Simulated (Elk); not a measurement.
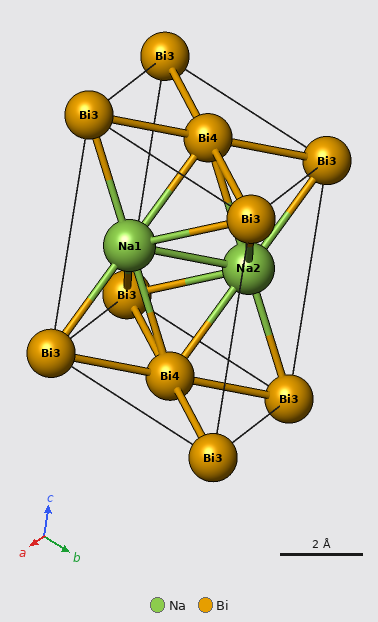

*The structure as given in the input (ball-and-stick view of the reduced cell, seen slightly off an axis; atoms are numbered from 1 in the order of the input).*

Near neighbours in the crystal (not all of them lie inside the picture): Na has 8 Bi at 3.42 Å and 4 Na at 3.41 Å; Bi has 4 Bi at 3.41 Å and 8 Na at 3.42 Å.

# Density-of-states calculation, with input and output: NaBi (part 1 of 2)

- system: NaBi (P4/mmm, 4 atoms in the cell)
- method: DFT, LDA (Perdew-Wang), all-electron APW+lo, core hole, Dirac cores, scalar-relativistic bands, no spin polarisation (Elk 11.2.3 (patched build))

The structure derives from a Materials Project entry. It belongs to a series of runs on one base structure; here: hole of 0.5 electron in 2p3/2 of atom 1 (Na).

## The input (elk.in)
```
tasks
  0
  10

xctype
  3

rgkmax
  7.0

gmaxvr
  12.0

lmaxapw
  8

lmaxo
  6

lmaxi
  3

nrmtscf
  1.5

nempty
  10

epspot
  1e-06

epsengy
  1e-05

maxscl
  120

lradstp
  4

swidth
  0.003

sppath
  './'

avec
  0.00000000000 6.43490224038 9.19755900239
  6.43490224038 0.00000000000 9.19755900239
  6.43490224038 6.43490224038 0.00000000000

atoms
  3
  'Na_h1.in'
  1
  0.250000000000 0.250000000000 0.250000000000   0.000 0.000 0.000
  'Na.in'
  1
  0.750000000000 0.750000000000 0.750000000000   0.000 0.000 0.000
  'Bi.in'
  2
  0.000000000000 0.000000000000 0.000000000000   0.000 0.000 0.000
  0.500000000000 0.500000000000 0.500000000000   0.000 0.000 0.000

ngridk
  6 6 6

wplot
  150 100 1
  -0.45 0.75
```

## Species file Na.in
```
 'Na'                                       : spsymb
 'sodium'                                   : spname
  -11.0000                                  : spzn
   41907.78703                              : spmass
  0.603023E-06    2.4000    58.8298    400    : rminsp, rmt, rmaxsp, nrmt
   5                                        : nstsp
   1   0   1   2.00000  T                   : nsp, lsp, ksp, occsp, spcore
   2   0   1   2.00000  F
   2   1   1   2.00000  T
   2   1   2   4.00000  T
   3   0   1   1.00000  F
   1                                        : apword
    0.1500   0  F                           : apwe0, apwdm, apwve
   0                                        : nlx
  3    : nlorb
   0   2                                    : lorbl, lorbord
    0.1500   0  F                           : lorbe0, lorbdm, lorbve
    0.1500   1  F
   1   2                                    : lorbl, lorbord
    0.1500   0  F                           : lorbe0, lorbdm, lorbve
    0.1500   1  F
   0   2                                    : lorbl, lorbord
    0.1500   0  F                           : lorbe0, lorbdm, lorbve
   -2.0701   0  T
```

## Species file Bi.in
```
 'Bi'                                       : spsymb
 'bismuth'                                  : spname
  -83.0000                                  : spzn
   380947.9285                              : spmass
  0.219529E-06    3.0500    49.7254    700    : rminsp, rmt, rmaxsp, nrmt
  24                                        : nstsp
   1   0   1   2.00000  T                   : nsp, lsp, ksp, occsp, spcore
   2   0   1   2.00000  T
   2   1   1   2.00000  T
   2   1   2   4.00000  T
   3   0   1   2.00000  T
   3   1   1   2.00000  T
   3   1   2   4.00000  T
   3   2   2   4.00000  T
   3   2   3   6.00000  T
   4   0   1   2.00000  T
   4   1   1   2.00000  T
   4   1   2   4.00000  T
   4   2   2   4.00000  T
   4   2   3   6.00000  T
   4   3   3   6.00000  T
   4   3   4   8.00000  T
   5   0   1   2.00000  T
   5   1   1   2.00000  T
   5   1   2   4.00000  T
   5   2   2   4.00000  F
   5   2   3   6.00000  F
   6   0   1   2.00000  F
   6   1   1   1.00000  F
   6   1   2   2.00000  F
   1                                        : apword
    0.1500   0  F                           : apwe0, apwdm, apwve
   0                                        : nlx
   5                                        : nlorb
   0   2                                    : lorbl, lorbord
    0.1500   0  F                           : lorbe0, lorbdm, lorbve
    0.1500   1  F
   1   2                                    : lorbl, lorbord
    0.1500   0  F                           : lorbe0, lorbdm, lorbve
    0.1500   1  F
   2   2                                    : lorbl, lorbord
    0.1500   0  F                           : lorbe0, lorbdm, lorbve
    0.1500   1  F
   2   2                                    : lorbl, lorbord
    0.1500   0  F                           : lorbe0, lorbdm, lorbve
   -0.9498   0  T
   0   2                                    : lorbl, lorbord
    0.1500   0  F                           : lorbe0, lorbdm, lorbve
   -0.5393   0  T
```

Launch command:
```bash
OMP_NUM_THREADS=1 elk
```

## Standard output
```
┌─────────────────────────────────┐
│ Elk code version 11.2.3 started │
└─────────────────────────────────┘

┌──────────────────┐
│ Current task : 0 │
└──────────────────┘

Info(findsymcrys): atomic basis shift (lattice) :
  0.7500000000      0.7500000000      0.7500000000
See GEOMETRY.OUT for new atomic positions

Warning(gndstate): the lowest level lies among the core levels :   -2.020164934     -0.7547381502
 is it the species file's wish, or a core state in the basis a second time?

Warning(gndstate): core states of species 1 leak from the muffin-tin :   0.2536646018E-01

Warning(gndstate): core states of species 2 leak from the muffin-tin :   0.4444429857E-01

Warning(gndstate): core states of species 3 leak from the muffin-tin :   0.1968231410E-03

┌───────────────────┐
│ Current task : 10 │
└───────────────────┘

Info(writedos):
 Total density of states written to TDOS.OUT

 Partial density of states written to PDOS_Sss_Aaaaa.OUT
 for all species and atoms

 Spin-quantisation axis :    0.000000000       0.000000000       1.000000000

 Eigenvalues of a random matrix symmetrised with the site
 symmetries in the Yₗₘ basis written to ELMIREP.OUT for all
 species and atoms. Degenerate eigenvalues correspond to
 irreducible representations of each site symmetry group

 Interstitial density of states written to IDOS.OUT

 Fermi energy is at zero in plots

 DOS units are states/Hartree/unit cell

┌──────────────────┐
│ Elk code stopped │
└──────────────────┘
```

## INFO.OUT (set-up, first and last loops)
```
┌─────────────────────────┐
│ Elk code version 11.2.3 │
└─────────────────────────┘

All units are atomic (Hartree, Bohr, etc.)

┌─────────────────────────────────────────────────┐
│ Ground-state run starting from atomic densities │
└─────────────────────────────────────────────────┘

Lattice vectors :
   0.000000000       6.434902240       9.197559002
   6.434902240       0.000000000       9.197559002
   6.434902240       6.434902240       0.000000000

Reciprocal lattice vectors :
 -0.4882114034      0.4882114034      0.3415680892
  0.4882114034     -0.4882114034      0.3415680892
  0.4882114034      0.4882114034     -0.3415680892

Unit cell volume      :    761.7044364
Brillouin zone volume :   0.3256515278

Muffin-tin inner radius fraction :   0.1000000000E-01

Nuclei treated as point charges

Species : 1 (Na_h1)
 parameters loaded from : Na_h1.in
 name : sodium
 nuclear charge    :   -11.00000000
 electronic charge :    11.00000000
 atomic mass :    41907.78703
 muffin-tin radius :    2.400000000
 number of radial points in muffin-tin :    597
 inner part over the whole radius :   0.9977984443E-02
 number on inner part of muffin-tin    :    421
 approximate nuclear radius :   0.5574345702E-04
 number of mesh points to nuclear radius :    189
 atomic positions (lattice), magnetic fields (Cartesian) :
  1 :   0.00000000  0.00000000  0.00000000    0.00000000  0.00000000  0.00000000

Species : 2 (Na)
 parameters loaded from : Na.in
 name : sodium
 nuclear charge    :   -11.00000000
 electronic charge :    11.00000000
 atomic mass :    41907.78703
 muffin-tin radius :    2.400000000
 number of radial points in muffin-tin :    597
 inner part over the whole radius :   0.9977984443E-02
 number on inner part of muffin-tin    :    421
 approximate nuclear radius :   0.5574345702E-04
 number of mesh points to nuclear radius :    189
 atomic positions (lattice), magnetic fields (Cartesian) :
  1 :   0.50000000  0.50000000  0.50000000    0.00000000  0.00000000  0.00000000

Species : 3 (Bi)
 parameters loaded from : Bi.in
 name : bismuth
 nuclear charge    :   -83.00000000
 electronic charge :    83.00000000
 atomic mass :    380947.9285
 muffin-tin radius :    3.050000000
 number of radial points in muffin-tin :   1049
 inner part over the whole radius :   0.9743151524E-02
 number on inner part of muffin-tin    :    761
 approximate nuclear radius :   0.1052171418E-03
 number of mesh points to nuclear radius :    410
 atomic positions (lattice), magnetic fields (Cartesian) :
  1 :  -0.25000000 -0.25000000 -0.25000000    0.00000000  0.00000000  0.00000000
  2 :   0.25000000  0.25000000  0.25000000    0.00000000  0.00000000  0.00000000

Total number of atoms per unit cell :    4
Total muffin-tin volume :    353.5056190
 ratio of muffin-tin to unit cell volume :   0.4640981489

Spin treatment :
 spin-unpolarised

Number of Bravais lattice symmetries :   16
Number of crystal symmetries         :   16
Crystal has inversion symmetry
Real symmetric eigensolver will be used

k-point grid :      6     6     6
k-point offset :    0.000000000       0.000000000       0.000000000
k-point set is reduced with full crystal symmetry group
Total number of k-points :       30

Muffin-tin radius times maximum |G+k| :    7.000000000
 using average radius
Maximum |G+k| for APW functions       :    2.568807339
Maximum (1/2)|G+k|²                   :    3.299385574
Maximum |G| for potential and density :    12.00000000
Constant for pseudocharge density :    9
 order of it for each species :   16  16  16
 order of it for pair densities of each species (exact exchange by exxq0 0: 16) :    6   6  12
Radial integration step length :    4

G-vector grid sizes :     45    45    35
Number of G-vectors :    22299

Maximum angular momentum used for
 APW functions            :    8
 outer part of muffin-tin :    6
 inner part of muffin-tin :    3

Total nuclear charge    :   -188.0000000
Total core charge       :    151.5000000
Total valence charge    :    36.50000000
Total excess charge     :    0.000000000
Total electronic charge :    188.0000000

Effective Wigner radius, rₛ :   0.9889629207

Number of empty states         :     40
Total number of valence states :     59
Total number of core states    :    152

Third-order local-orbitals added for an l without core states : T
Total number of local-orbitals :     40

Exchange-correlation functional :      3     0     0
 Perdew-Wang/Ceperley-Alder, Phys. Rev. B 45, 13244 (1992)
 gradient requirement :    0
 local density approximation (LDA)

Smearing type :    3
 Fermi-Dirac
Smearing width :   0.3000000000E-02
Effective electronic temperature (K) :    947.3250744

Mixing type :    3
 Broyden mixing, J. Phys. A: Math. Gen. 17, L317 (1984)

Kohn-Sham potential initialised from atomic data

┌──────────────────────────────┐
│ Self-consistent loop started │
└──────────────────────────────┘

┌─────────────────┐
│ Loop number : 1 │
└─────────────────┘

Energies :
 Fermi                       :     0.51643346920159E-01
 sum of occupied eigenvalues :     -26929.398904374
 electron kinetic            :      50769.545333357
 core electron kinetic       :      50444.219556461
 Coulomb                     :     -93431.903800828
 Coulomb potential           :     -76623.178733561
 nuclear-nuclear             :     -2852.1423931869
 electron-nuclear            :     -104578.45314877
 Hartree                     :      13998.691741134
 Madelung                    :     -55120.314434047
 xc potential                :     -1075.7655041702
 exchange                    :     -782.06246457732
 correlation                 :     -19.105558030365
 electron entropic           :    -0.16871445003098E-02
 total energy                :     -43463.528177223

Charges :
 core                        :    151.5000000
 valence                     :    36.50000000
 interstitial                :    4.254668825
 muffin-tins (core leakage)
  species : 1 (Na_h1)
   atom 1                    :    9.754954243     (  0.2765766560E-01)
  species : 2 (Na)
   atom 1                    :    10.15162611     (  0.4742464656E-01)
  species : 3 (Bi)
   atom 1                    :    81.91937541     (  0.2039999092E-03)
   atom 2                    :    81.91937541     (  0.2039999092E-03)
 total in muffin-tins        :    183.7453312
 total calculated charge     :    187.9244002
 total charge                :    188.0000000
 error                       :   0.7559981873E-01

┌─────────────────┐
│ Loop number : 2 │
└─────────────────┘

Energies :
 Fermi                       :     0.52525161707449E-01
 sum of occupied eigenvalues :     -26929.287238947
 electron kinetic            :      50769.621050997
 core electron kinetic       :      50444.270658633
 Coulomb                     :     -93431.959468834
 Coulomb potential           :     -76623.199200752
 nuclear-nuclear             :     -2852.1423931869
 electron-nuclear            :     -104578.54315596
 Hartree                     :      13998.726080308
 Madelung                    :     -55120.359868458
 xc potential                :     -1075.7090891915
 exchange                    :     -782.06439897548
 correlation                 :     -19.105581596437
 electron entropic           :    -0.16859600431535E-02
 total energy                :     -43463.510084369
```

The Elk run behind this (4 atoms in its input) took 34 s of wall time on one thread of Arm Neoverse V1. The host was shared with other jobs.
